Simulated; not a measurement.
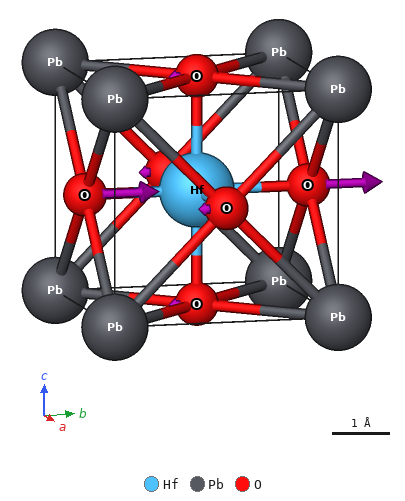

One vibrational mode of crystalline HfPbO3 at the zone centre. The purple arrows are the displacements of the atoms (eigenvector over the root of the mass), of arbitrary overall length and sign. The picture is a ball-and-stick view of the cell of the calculation, seen slightly off an axis.

The calculation used DFT PBEsol, scalar-relativistic, plane waves, PAW.

Input file:
```yaml
crystal:
  lattice:
    - [4.1188547109, 0.0, 0.0]
    - [0.0, 4.1188547109, 0.0]
    - [0.0, 0.0, 4.1188547109]
  atoms:
    - { symbol: Hf, position: [0.5, 0.5, 0.5] }
    - { symbol: Pb, position: [0.0, 0.0, 0.0] }
    - { symbol: O, position: [0.0, 0.5, 0.5] }
    - { symbol: O, position: [0.5, 0.0, 0.5] }
    - { symbol: O, position: [0.5, 0.5, 0.0] }
basis:
  ecutwfc: 420
kpoints:
  mp_grid: { grid: [8, 8, 8] }
hamiltonian:
  xc: pbesol
scf:
  occupations: { method: fixed }
output:
  eigenvalues: true
phonons:
  method: dfpt
  dielectric: true
  rigid_motions: translations
  eigenvectors: true
```

Command:
```bash
dft run input.yaml --threads 2 --pin off --max-ram 7168MiB --backend cpu --events-out ev --progress --plain --runs-dir out
```

Frequencies are those without the non-analytic (LO–TO) term.

Describe the mode and give its frequency.

This is the T₁u mode (triply degenerate; one member of the set is drawn) at 569 cm⁻¹, the highest optical level (1 lower level is imaginary, so the structure is unstable), infrared-active by symmetry. The Hf and Pb atoms hardly move; it stretches short Hf–O bonds (2.06 Å); the kinetic energy is shared as O 98 %, Hf 2 %. Its infrared intensity is 61 (D/Å)²/amu for the set.

Run time: the PBEsol phonon run behind this took 5.6 min on 2 threads of Arm Neoverse N1, with a peak memory of 2 GiB. The host was shared, so the time is rough. The program was a development build.
